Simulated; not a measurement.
Structure data:

```cif
data_structure
_symmetry_space_group_name_H-M 'P 1'
_symmetry_Int_Tables_number 1
_cell_length_a 6.5654
_cell_length_b 6.5654
_cell_length_c 23.7170
_cell_angle_alpha 90.000
_cell_angle_beta 90.000
_cell_angle_gamma 120.000
_cell_volume 885.34
loop_
_atom_site_label
_atom_site_type_symbol
_atom_site_fract_x
_atom_site_fract_y
_atom_site_fract_z
_atom_site_occupancy
Se1 Se 0.66667 0.33333 0.32246 1
Se2 Se 0.66667 0.83333 0.32246 1
Se3 Se 0.16667 0.33333 0.32246 1
Se4 Se 0.16667 0.83333 0.32246 1
Mo1 Mo 0.49991 0.50000 0.39314 1
Mo2 Mo 0.50014 0.99980 0.39312 1
Mo3 Mo 0.99990 0.49994 0.39312 1
Mo4 Mo 0.99998 0.00018 0.39303 1
Se5 Se 0.66623 0.33291 0.46375 1
Se6 Se 0.66712 0.83322 0.46379 1
Se7 Se 0.16652 0.33339 0.46385 1
Se8 Se 0.16671 0.83375 0.46354 1
C1 C 0.97368 0.64067 0.61243 1
Si1 Si 0.27894 0.68638 0.61923 1
H1 H 0.97608 0.80901 0.61507 1
H2 H 0.85917 0.52520 0.64610 1
H3 H 0.89455 0.55877 0.57185 1
H4 H 0.44510 0.86937 0.57887 1
H5 H 0.28138 0.46361 0.60741 1
H6 H 0.37205 0.76578 0.67754 1
```

**Before looking at a picture, describe the arrangement of atoms.**

It has the composition SiMo$_{4}$H$_{6}$CSe$_{8}$. Counting shared atoms by their share gives 1 Si, 4 Mo, 6 H, 1 C, 8 Se, or 20 atoms. The Se atoms are each bonded to three Mo in a trigonal pyramidal arrangement at 2.53 Å. Mo bonds to six Se in a trigonal prismatic arrangement at 2.53 Å. Around each C lie three H and one Si in a distorted tetrahedral arrangement (1.10 Å to H, 1.88 Å to Si). Each Si has three H and one C in a distorted tetrahedral arrangement (1.50 Å to H, 1.88 Å to C). Not all metal-metal contacts are counted.

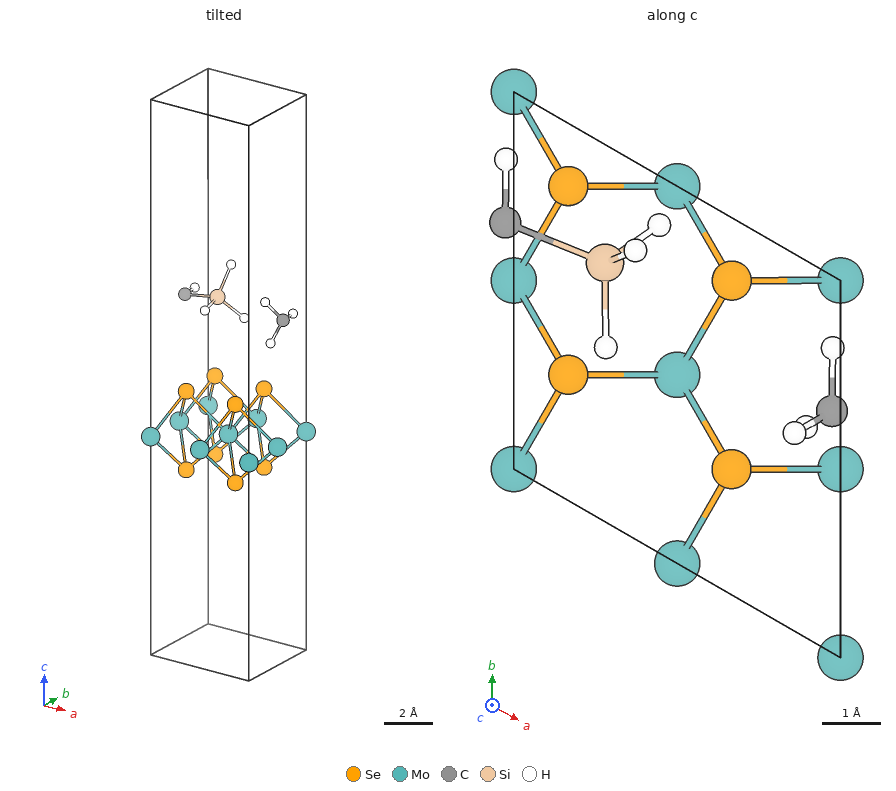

We look at a ball-and-stick model of the crystal slightly off an axis and along the c axis. The wireframe shows the simulation cell.

Starting structure: a structure as deposited in the Crystallography Open Database, from which, or from its relaxed cell, a slab was cut and an adsorbate added. Earlier steps of the study may have refined or changed the cell and positions. It was the input of a calculation with the program.

The PBE+D3(BJ) single point behind this (20 atoms in its input) took 18 s on 4 threads of Arm Neoverse V2, with a peak memory of 2.3 GiB. Command: `dft run input.yaml --threads 4 --pin off --max-ram 10240MiB --backend cpu --events-out ev --progress --plain --runs-dir out`. The host was shared with other jobs. The program was a development build.
